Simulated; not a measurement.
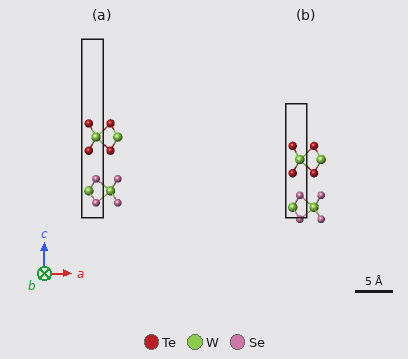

The structure of a crystal of TeWSe (set up in P3m1) before (left) and after (right) a relaxation, at one scale.

Style: ball-and-stick. Shown: the cell of the calculation, repeated 2 × 1 × 1 with one cell outlined, along the b axis.

Level of theory: DFT PBE+D3(BJ), scalar-relativistic, plane waves, PAW. Set-up: plane-wave cutoff 420 eV; k-point mesh 12 × 12 × 2; occupations gaussian; smearing width 0.02 eV; no spin polarisation; cell and atoms relaxed; force threshold 0.005 eV/Å; at most 80 steps.

### Summarise the run.

The run was cut off at its time limit before the relaxation converged, so the last structure is only a point on the way. The atom that moves furthest relative to the cell is a Te atom (1.60 Å along +c). Largest moves by element: Te 1.60 Å, Se 1.52 Å, W 0.92 Å. The drawn cell changes as follows: a = b 3.437 → 3.381 Å (−1.6 %), c 24.474 → 15.599 Å (−36.3 %); the volume changes by −38.3 %. Near-neighbour distances that change, for instance: Se–W 2.578 → 2.553 Å, Te–W 2.725 → 2.704 Å. The space group stays P3m1 (No. 156). Over 22 accepted moves (24 points after the start) the energy falls by 0.229 eV per cell of the calculation. The largest force component goes from 0.22 to 0.14 eV/Å. Pressure: −1.67 GPa at the start and 0.52 GPa at the end. The line search rejected the trial steps at points 4, 12 of the run, counted from 0. The run took about 24 core-minutes on a shared host.
